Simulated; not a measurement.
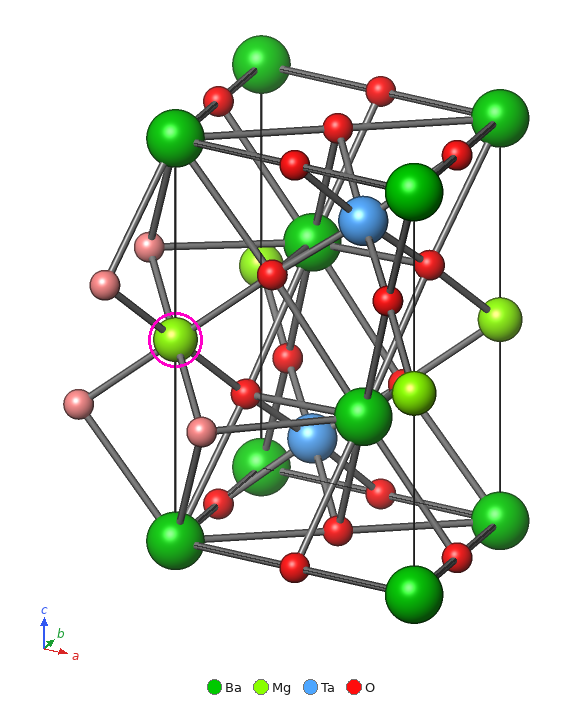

A ball-and-stick rendering, viewed slightly off an axis. The box is the conventional unit cell; atoms on or close to its faces, edges and corners are drawn wherever they repeat. The neighbours of the ringed atom that lie outside the box are added in fainter colours.

Lattice parameters: a = 5.78 Å, b = 5.78 Å, c = 7.10 Å, α = 90.00°, β = 90.00°, γ = 120.00°.

The composition is Ba$_{3}$MgTa$_{2}$O$_{9}$.

Which of the 230 space groups is it?

P-3m1 (No. 164).

Give the element and the coordination of the marked atom.

It is the only magnesium atom in the cell, bonded to six O in an octahedral arrangement at about 2.1 Å.

What lies around Ta?

Each Ta has six O in a distorted octahedral arrangement at about 1.9 to 2.1 Å.

How do the bonded atoms link up through the crystal?

The bonds build a three-dimensional framework.

Provenance: a structure listed in the Materials Project. Earlier steps of the study may have refined or changed the cell and positions. It went into a calculation with the program.

The run behind this (15 atoms in its input) needed 3.6 min of wall time on one NVIDIA H100 GPU, with 2 threads of AMD EPYC 7R13 (Zen 3). The host was shared, so the time is rough. The program was a development build.
